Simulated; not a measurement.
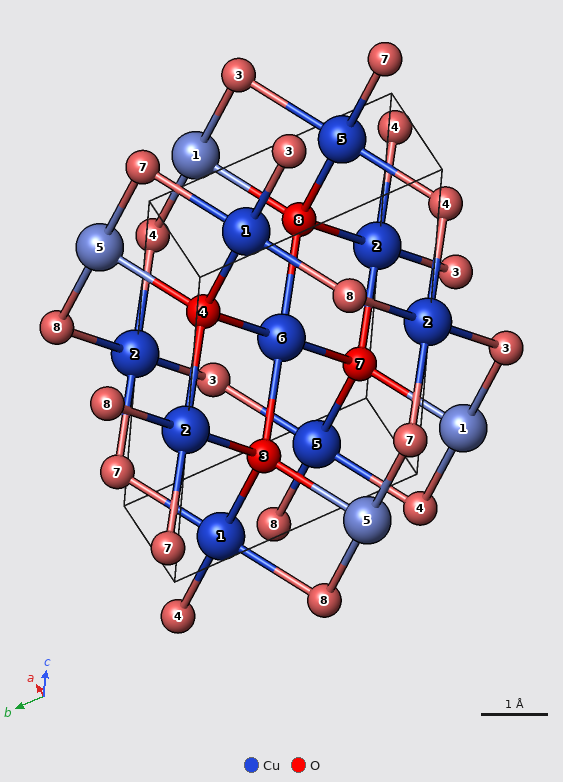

Fig. 1: The starting structure (ball-and-stick view of the reduced cell, seen at an oblique angle; neighbours outside the cell are drawn fainter; atoms are numbered from 1 in the order of the input). Near neighbours in the crystal (not all of them lie inside the picture): Cu has 4 O at 1.91 Å; O has 4 Cu at 1.91 Å.

## Run report: CuO, geometry relaxation

The run: geometry relaxation of CuO (Cccm, 8 atoms in the cell). Method and program: DFT r2SCAN, scalar-relativistic, plane waves, PAW.

The structure derives from an entry of the Crystallography Open Database. The run did not end well. Figures and captions count atoms from 1; the log counts them from 0 in places.

### Log
```
Engine: dft, x86_64-unknown-linux-gnu
Pseudopotentials: kind: paw
Pseudopotential: Cu, paw, valence charge 19, recommended cutoff 500 eV (meta_gga), Cu.paw
Pseudopotential: O, paw, valence charge 6, recommended cutoff 500 eV (meta_gga), O.paw
Functional definition: r2SCAN
  parameter k0 = 0.174
  parameter k1 = 0.065
  parameter a1 = 4.9479
  exchange = r2scan_x(k0 = k0, k1 = k1, a1 = a1)
  correlation = r2scan_c
Crystal: 8 atoms, lattice volume = 82.654 Å³
Basis set: ecut = 500 eV, 2107 PW (Γ), exchange–correlation on 180×180×120 points (64 copies of the dense FFT grid, shifted against one another)
Bands: 62, of which v1, the nominal top of the filled ones, is band 50 counted from 1 (49 counted from 0)
Symmetry: 2 space group operations
Space group: C2 (ITA 5), of the structure as read, at distance tolerance 4.4e-5 Å
Magnetic group: BNS 5.16 (UNI 23), of the structure as read, at distance tolerance 4.4e-5 Å
k-points: 282 of 1000 (time reversal used)
Non-local potential: Cu, projectors of the file, l = 0: 3, l = 1: 2, l = 2: 3, l = 3: 1
Non-local potential: O, projectors of the file, l = 0: 2, l = 1: 2, l = 2: 1
PAW form: soft (Blöchl's): semilocal exchange-correlation on the pseudo side does not see the compensation charge
PAW frozen core: Cu, regenerated for the run's functional (the file was generated under x = pbe(κ = 0.804, μ = 0.2195149727645171), c = pbe(β = 0.06672455060314922))
PAW frozen core: O, regenerated for the run's functional (the file was generated under x = pbe(κ = 0.804, μ = 0.2195149727645171), c = pbe(β = 0.06672455060314922))
PAW one-centre angular grid: Cu, 590 points (default); XC on 160 Gauss nodes
PAW one-centre angular grid: O, 302 points (default); XC on 160 Gauss nodes
Initial density: superposition of atomic densities (chi_scale 0.1, normalization cell, long waves kept (reshape's long-wave potential 0.00 eV rms))
Starting moments: Σ|m| = 2.52 μB on 4 of 8 sites
Starting magnetic order: antiferromagnet; a translation exchanges its spin sublattices: spin-degenerate at every k-point
Initial wavefunctions: pseudopotential atomic-orbital guess
Functional: x = r2scan, c = r2scan; τ floored in thin density (d = 2e-4 eV/Å³)
the translation (0.5, 0.5, 0.5) carries every atom to within crystal.symmetry.tolerance of an atom of its element with the starting moment reversed, but both spin channels are solved: the dense FFT box has an odd point count along it
iter 1 solved again at ethr=7.00e-4 eV; its pass at ethr=3.10e-3 eV (dr2=7.00e-1 eV) is discarded
SCF iter   1: F=—  HF=-28793.132568 eV  |F-HF|=—  |Δ(HF+E_count)|=         —  Δρ=4.74e-2 (↑4.74e-2 ↓4.74e-2)  dr2=7.03e-1  dr2_τ=5.56e-2  dr2_m=1.18e0  M=0.000 μB ∫|m|=1.149 μB  β_m=0.30  ethr=7.00e-4  ⟨swp⟩=1.7  Hψ=151345  notcnv=0
preconditioner: auto → Kerker (q_TF=auto, 2.816 Å⁻¹)  [metal: Δε(μ)=0.022 eV  Ē_g=13.556 eV  σ=0.050 eV  W_gap=0.24  n_scr=32 (ndim 8)  ℏωp=33.7 eV  f_vac=0.001  D(μ)=3.12/eV (n_scr^D=32)]
spin=Collinear: Kerker preconditioning applied to the charge; magnetization (m = ρ↑ − ρ↓) channel mixes plain (no charge-response kernel on spin).
SCF iter   2: F=—  HF=-28793.806585 eV  |F-HF|=—  |Δ(HF+E_count)|=   6.74e-1  Δρ=3.16e-2 (↑3.16e-2 ↓3.16e-2)  dr2=4.55e-1  dr2_τ=1.33e-2  dr2_m=4.10e-1  M=-0.000 μB ∫|m|=1.350 μB  β_m=0.30  ethr=7.00e-4  ⟨swp⟩=2.0  Hψ=51930  notcnv=0  κ⁻¹=1.0e0(r=1)
SCF iter   3: F=—  HF=-28794.141000 eV  |F-HF|=—  |Δ(HF+E_count)|=   3.34e-1  Δρ=2.26e-2 (↑2.26e-2 ↓2.26e-2)  dr2=3.37e-1  dr2_τ=7.45e-3  dr2_m=1.50e-1  M=-0.000 μB ∫|m|=1.493 μB  β_m=0.30  ethr=4.55e-4  ⟨swp⟩=2.0  Hψ=43914  notcnv=0  defer=3084  κ⁻¹=2.2e-2(r=2)
SCF iter   4: F=—  HF=-28794.576190 eV  |F-HF|=—  |Δ(HF+E_count)|=   4.35e-1  Δρ=8.93e-3 (↑8.93e-3 ↓8.93e-3)  dr2=4.35e-2  dr2_τ=1.74e-3  dr2_m=4.33e-2  M=-0.000 μB ∫|m|=1.725 μB  β_m=0.30  ethr=3.37e-4  ⟨swp⟩=2.8  Hψ=55028  notcnv=0  defer=3282  κ⁻¹=1.3e-3(r=3)
SCF iter   5: F=—  HF=-28794.631231 eV  |F-HF|=—  |Δ(HF+E_count)|=   5.50e-2  Δρ=8.29e-3 (↑8.28e-3 ↓8.29e-3)  dr2=3.92e-2  dr2_τ=9.29e-4  dr2_m=3.96e-2  M=-0.000 μB ∫|m|=1.916 μB  β_m=1.00  ethr=4.35e-5  ⟨swp⟩=2.9  Hψ=52859  notcnv=0  defer=3300  κ⁻¹=4.5e-4(r=4)
SCF iter   6: F=—  HF=-28794.661533 eV  |F-HF|=—  |Δ(HF+E_count)|=   3.03e-2  Δρ=5.61e-3 (↑5.61e-3 ↓5.55e-3)  dr2=3.03e-2  dr2_τ=2.94e-4  dr2_m=1.15e-2  M=-0.000 μB ∫|m|=2.109 μB  β_m=1.00  ethr=3.92e-5  ⟨swp⟩=2.0  Hψ=62270  notcnv=0  defer=3300  κ⁻¹=3.9e-5(r=5)
SCF iter   7: F=—  HF=-28794.694806 eV  |F-HF|=—  |Δ(HF+E_count)|=   3.33e-2  Δρ=5.94e-3 (↑5.70e-3 ↓5.94e-3)  dr2=1.98e-3  dr2_τ=2.74e-4  dr2_m=2.49e-2  M=-0.000 μB ∫|m|=2.328 μB  β_m=1.00  ethr=3.03e-5  ⟨swp⟩=2.0  Hψ=43913  notcnv=0  defer=3296  κ⁻¹=3.1e-5(r=6)
SCF iter   8: F=—  HF=-28794.714629 eV  |F-HF|=—  |Δ(HF+E_count)|=   1.98e-2  Δρ=5.15e-3 (↑5.13e-3 ↓5.15e-3)  dr2=1.05e-2  dr2_τ=1.64e-4  dr2_m=1.72e-2  M=-0.000 μB ∫|m|=2.507 μB  β_m=1.00  ethr=1.98e-6  ⟨swp⟩=2.0  Hψ=61092  notcnv=0  defer=3296  κ⁻¹=1.7e-5(r=7)
SCF iter   9: F=—  HF=-28794.742511 eV  |F-HF|=—  |Δ(HF+E_count)|=   2.79e-2  Δρ=5.11e-3 (↑5.09e-3 ↓5.11e-3)  dr2=2.57e-2  dr2_τ=1.72e-4  dr2_m=1.25e-2  M=0.000 μB ∫|m|=2.658 μB  β_m=1.00  ethr=1.98e-6  ⟨swp⟩=2.0  Hψ=61000  notcnv=0  defer=3296  κ⁻¹=2.3e-6(r=8)
SCF iter  10: F=—  HF=-28794.774522 eV  |F-HF|=—  |Δ(HF+E_count)|=   3.20e-2  Δρ=5.32e-3 (↑5.31e-3 ↓5.32e-3)  dr2=4.73e-2  dr2_τ=2.08e-4  dr2_m=7.92e-3  M=0.000 μB ∫|m|=2.776 μB  β_m=1.00  ethr=1.98e-6  ⟨swp⟩=2.0  Hψ=49170  notcnv=0  defer=3296  κ⁻¹=1.3e-6(r=8)
SCF iter  11: F=—  HF=-28794.807066 eV  |F-HF|=—  |Δ(HF+E_count)|=   3.25e-2  Δρ=5.68e-3 (↑5.67e-3 ↓5.68e-3)  dr2=6.83e-2  dr2_τ=2.42e-4  dr2_m=4.57e-3  M=0.000 μB ∫|m|=2.863 μB  β_m=1.00  ethr=1.98e-6  ⟨swp⟩=2.0  Hψ=49034  notcnv=0  defer=3296  κ⁻¹=2.4e-7(r=8)
SCF iter  12: F=—  HF=-28794.831035 eV  |F-HF|=—  |Δ(HF+E_count)|=   2.40e-2  Δρ=5.00e-3 (↑5.00e-3 ↓4.98e-3)  dr2=5.75e-2  dr2_τ=1.65e-4  dr2_m=1.78e-3  M=-0.000 μB ∫|m|=2.920 μB  β_m=0.30  ethr=1.98e-6  ⟨swp⟩=2.0  Hψ=60600  notcnv=0  defer=3296
Mixer restart at iter 12: flushing history
spin-set hold released at iteration 12 (site moments contracting): the magnetisation degrees of freedom join the quasi-Newton model from the next iteration; the mixer history was flushed
SCF iter  13: F=—  HF=-28794.858218 eV  |F-HF|=—  |Δ(HF+E_count)|=   2.72e-2  Δρ=2.53e-3 (↑2.53e-3 ↓2.53e-3)  dr2=1.32e-2  dr2_τ=9.05e-5  dr2_m=1.54e-3  M=0.000 μB ∫|m|=2.937 μB  β_m=0.30  ethr=1.98e-6  ⟨swp⟩=2.0  Hψ=66606  notcnv=0  defer=3300  κ⁻¹=1.0e0(r=1)
SCF iter  14: F=—  HF=-28794.884295 eV  |F-HF|=—  |Δ(HF+E_count)|=   2.61e-2  Δρ=2.33e-3 (↑2.33e-3 ↓2.31e-3)  dr2=5.01e-3  dr2_τ=3.22e-5  dr2_m=2.78e-3  M=-0.000 μB ∫|m|=2.985 μB  β_m=0.30  ethr=1.98e-6  ⟨swp⟩=2.0  Hψ=65950  notcnv=0  defer=3300  κ⁻¹=3.9e-2(r=2)
SCF iter  15: F=—  HF=-28794.884551 eV  |F-HF|=—  |Δ(HF+E_count)|=   2.56e-4  Δρ=2.32e-3 (↑2.32e-3 ↓2.30e-3)  dr2=4.92e-3  dr2_τ=3.21e-5  dr2_m=2.78e-3  M=-0.000 μB ∫|m|=2.986 μB  β_m=0.30  ethr=1.98e-6  ⟨swp⟩=1.0  Hψ=31668  notcnv=0  defer=3300  κ⁻¹=1.8e-6(r=3)
SCF iter  16: F=—  HF=-28794.893544 eV  |F-HF|=—  |Δ(HF+E_count)|=   8.99e-3  Δρ=7.72e-4 (↑7.72e-4 ↓7.33e-4)  dr2=2.28e-4  dr2_τ=8.52e-6  dr2_m=2.97e-4  M=-0.000 μB ∫|m|=3.079 μB  β_m=0.30  ethr=1.98e-6  ⟨swp⟩=2.0  Hψ=62425  notcnv=0  defer=3300  κ⁻¹=4.8e-7(r=4)
SCF iter  17: F=—  HF=-28794.893085 eV  |F-HF|=—  |Δ(HF+E_count)|=   4.59e-4  Δρ=7.14e-4 (↑7.14e-4 ↓6.93e-4)  dr2=7.64e-4  dr2_τ=3.57e-6  dr2_m=5.54e-5  M=0.000 μB ∫|m|=3.095 μB  β_m=0.30  ethr=2.28e-7  ⟨swp⟩=2.0  Hψ=59998  notcnv=0  defer=3300  κ⁻¹=3.1e-7(r=5)
```

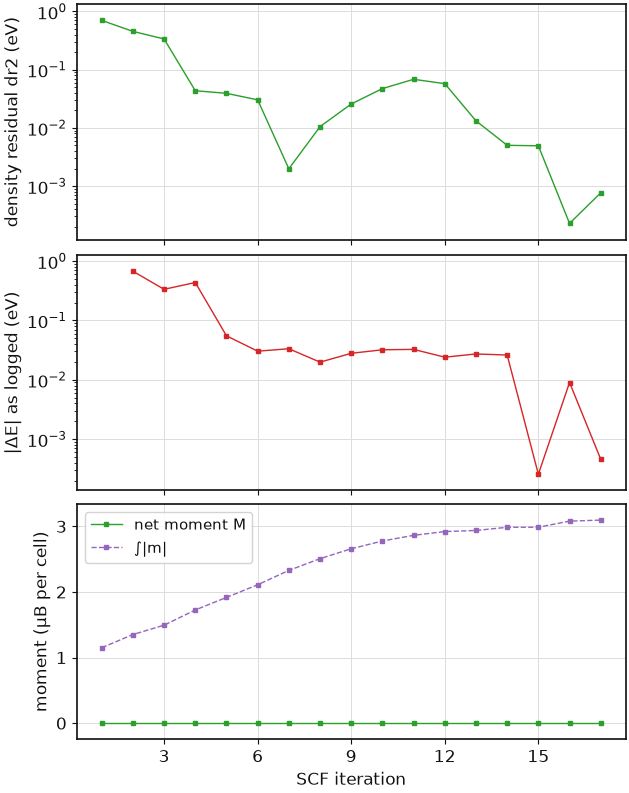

Fig. 2: Convergence of the self-consistent field: density residual dr2, size of the energy change and magnetic moment against the SCF iteration. The run ended after 17 iterations. The net moment stays at 0.0 μB per cell.

This output came from the following input.

### Input file
```yaml
crystal:
  lattice:
    - [1.6130243357, -2.0142932614, 5.2155833129]
    - [1.6130243357, 2.0142932614, 5.2155833129]
    - [-4.0332128535, 0.0, -0.3214991919]
  atoms:
    - { symbol: Cu, position: [-0.2490784954, 0.2509244555, -0.2433272338], spin: 0.63 }
    - { symbol: Cu, position: [0.5009255445, 0.0009284954, 0.0066772338], spin: 0.63 }
    - { symbol: O, position: [0.1259658409, 0.1258841591, -0.3683250002] }
    - { symbol: O, position: [0.3758871093, 0.3759628907, -0.118325] }
    - { symbol: Cu, position: [0.2509215051, 0.7509244547, 0.2566727656], spin: -0.63 }
    - { symbol: Cu, position: [1.0009255453, 0.5009284948, 0.5066772344], spin: -0.63 }
    - { symbol: O, position: [0.6259658409, 0.6258841591, 0.1316750002] }
    - { symbol: O, position: [0.8758871093, 0.8759628906, 0.381675] }
basis:
  ecutwfc: 500
  ecutrho_ratio: 4
kpoints:
  mp_grid: { grid: [10, 10, 10] }
hamiltonian:
  xc: r2scan
scf:
  occupations: { method: gaussian, width: 0.05 }
output:
  forces: true
  stress: true
  eigenvalues: true
  populations: true
magnetization:
  spin_polarized: true
relax:
  f_tol: 0.01
  max_steps: 40
  cell: { stress_tol: 0.1, fix: [volume] }
```

Command:
```bash
dft run input.yaml --threads 4 --pin off --max-ram 10240MiB --backend cpu --events-out ev --progress --plain --runs-dir out
```

### Outcome

```json
{"quantity": "outcome", "value": "stopped at the time limit"}
{"quantity": "space group (tolerance 0.01 Å)", "value": "Cccm (66)"}
{"quantity": "hardware", "value": "4 threads of Intel Xeon @ 2.50GHz (Skylake/Cascade Lake), 12 GiB of memory available, shared host"}
{"quantity": "wall time", "value": "4.9 min (CPU time 17 min)"}
{"quantity": "peak memory", "value": "2.7 GiB"}
```

### What went wrong

The run was cut off by its time limit, so the output is incomplete.
